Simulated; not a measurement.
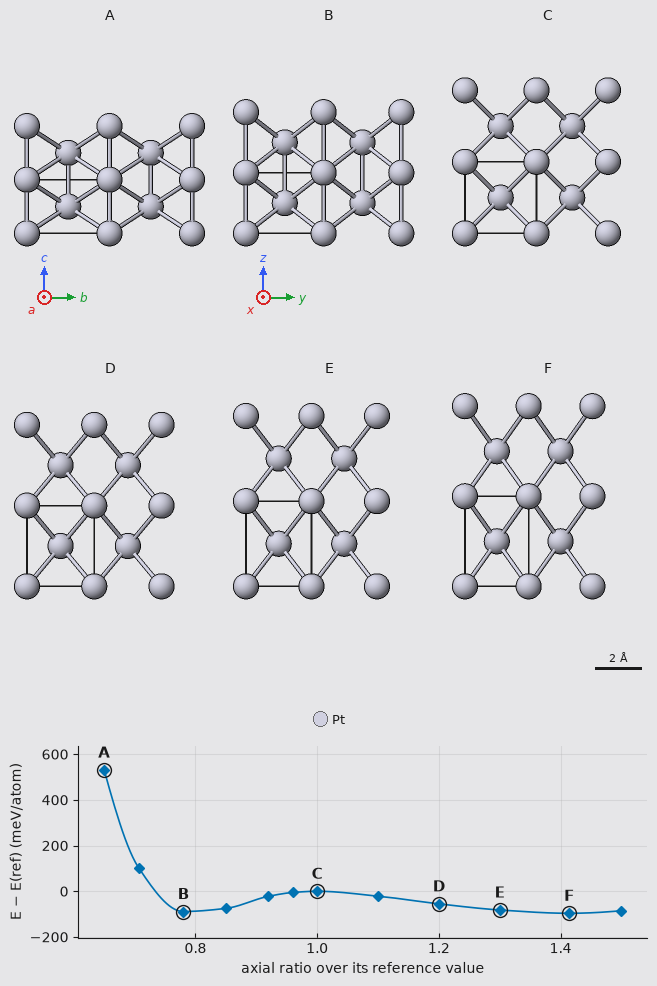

A crystal of Pt (Im-3m): the ratio of the cell's length along z to its lengths across, counted as 1 for the reference, is changed at fixed volume (a tetragonal or Bain path), with the atoms kept at their fractional coordinates. x, y and z are the Cartesian axes of the input. The lettered frames are marked on the plot. Style: ball-and-stick. Shown: the conventional cell (2 times the calculation's cell), repeated 3 × 2 × 2 with one cell outlined, along the a axis. Lengths and directions refer to the drawn axes.

All numbers below come from an electronic-structure code, DFT r2SCAN, scalar-relativistic, plane waves, PAW. Set-up: plane-wave cutoff 500 eV; k-point mesh 30 × 30 × 30; occupations gaussian; smearing width 0.15 eV; no spin polarisation. Energies (free energies at the smearing named) are counted from the relaxed crystal.

Question: What does the scan show?

Answer: Of the computed points the lowest is at the relative ratio 1.414, −96 meV/atom. Further local minima among the points: 0.78 (−89 meV/atom). A local maximum lies at 1.00 (0 meV/atom). The distortion takes the space group from Im-3m to I4/mmm, except for Fm-3m at 1.414. At the relative ratio 1.50 the cell of the drawing goes a 3.139 → 2.742 Å, b 3.139 → 2.742 Å, c 3.139 → 4.113 Å.

Timing: 12 of the runs behind this (r2SCAN single point) needed 14 to 35 s of wall time each (median 27 s), on one thread of Intel Xeon Platinum 8488C (Sapphire Rapids). Launch command: `dft run input.yaml --threads 1 --pin off --max-ram 2560MiB --backend cpu --events-out ev --progress --plain --runs-dir out`. The hosts were shared with other jobs. The program was a development build.
